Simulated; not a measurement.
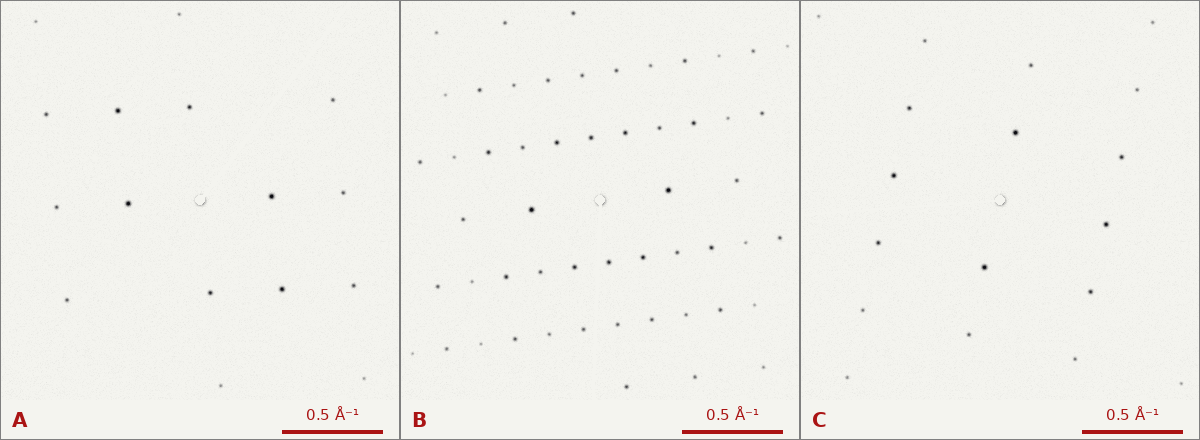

Computed electron diffraction patterns, 120 kV, single scattering only, B = 0.5 Å².

All three come from CdO, space group P6_3mc (No. 186), a = 3.672 Å, c = 5.789 Å (hexagonal axes). Structure: the end point of a relaxation with the program, DFT PBE, scalar-relativistic, plane waves, PAW.

```
Cd O
1.0
     3.67188    0.00000    0.00000
    -1.83594    3.17994    0.00000
     0.00000    0.00000    5.78890
Cd O
2 2
Cartesian
  1.8359 1.0600 2.8887
  0.0000 2.1200 5.7832
  1.8359 1.0600 5.1283
  0.0000 2.1200 2.2339
```

Assign the zone axes [100], [210], [311] to A, B and C.

Answer. A is [311]: oblique net of 0 -1 1 at d = 2.79 Å and -1 1 2 at d = 2.14 Å, at 86.5°. B is [100]: rectangular net of 0 0 1 (itself extinct) at d = 5.79 Å and 0 1 0 at d = 3.18 Å, at 90.0°. C is [210]: rectangular net of 0 0 2 at d = 2.89 Å and 1 -2 0 at d = 1.84 Å, at 90.0°.

Time and hardware: the PBE cell relaxation behind this (4 atoms in its input) took 7.3 min (wall time) on one thread (processor not recorded). The program was a development build.
